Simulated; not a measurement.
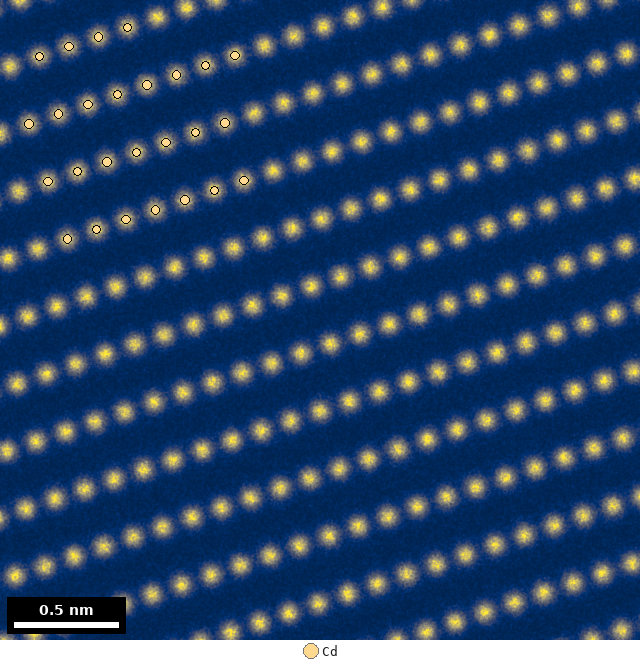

HAADF-like image of Cd (P6_3/mmc, No. 194) along [210]. Simulation: incoherent imaging, intensity Z^1.7 per atom, probe width 0.70 Å, thin sample. The probe carries 15 % of its weight in a tail 2.5 times as wide. Shot noise was added. Atomic positions: the geometry relaxed with the program, DFT r2SCAN, scalar-relativistic, plane waves, PAW.

Coloured dots in one corner mark the columns of the model.

### Describe what the image shows.

The columns repeat on a rectangular net of 1.48 × 2.90 Å (plane group p2mm). All columns are alike (Cd). The shortest distance between visible columns is 1.48 Å in projection. Along the beam the structure repeats every 5.13 Å (by the cell; the image doesn't show it).

Run time: the r2SCAN cell relaxation behind this (2 atoms in its input) needed 2.1 min (wall time) on one thread (processor not recorded). The program was a development build.
